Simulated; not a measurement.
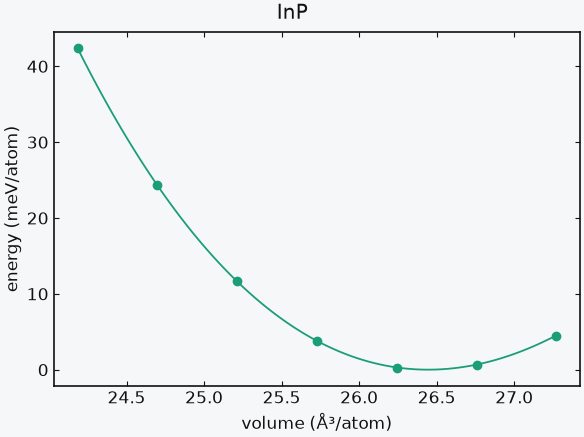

The figure shows the energy against volume for InP, space group P6_3mc (No. 186).

Cell as given: a = 4.168 Å, b = 4.168 Å, c = 6.840 Å, α = 90.00°, β = 90.00°, γ = 120.00°; 4 atoms.

Calculation: plane-wave DFT, no spin polarisation; energies at scaled volumes of the given cell, shape and fractions fixed, counted from the fit's minimum, third-order Birch-Murnaghan fit. Level: PBE.

- k mesh: 7×7×4
- occupations: Fermi–Dirac
- smearing width: 0.05 eV
- potentials: built-in PAW
- wave cutoff: 420 eV
- density cutoff: 1680 eV

The numbers behind the figure:

```
volume (Å³/atom)  energy (meV/atom)
           24.18              42.42
           24.70              24.33
           25.21              11.64
           25.73               3.80
           26.24               0.29
           26.76               0.67
           27.27               4.51
```

Limits of the calculation: the atomic fractions, and in a volume scan the shape, are frozen while scaling, which makes layered, chain and framework solids too stiff.

Timing: a run of the PBE equation of state behind this (4 atoms in its input) took 69 s of wall time on one thread of Intel Xeon at 2.3 GHz. The host was shared with other jobs. The program was a development build.
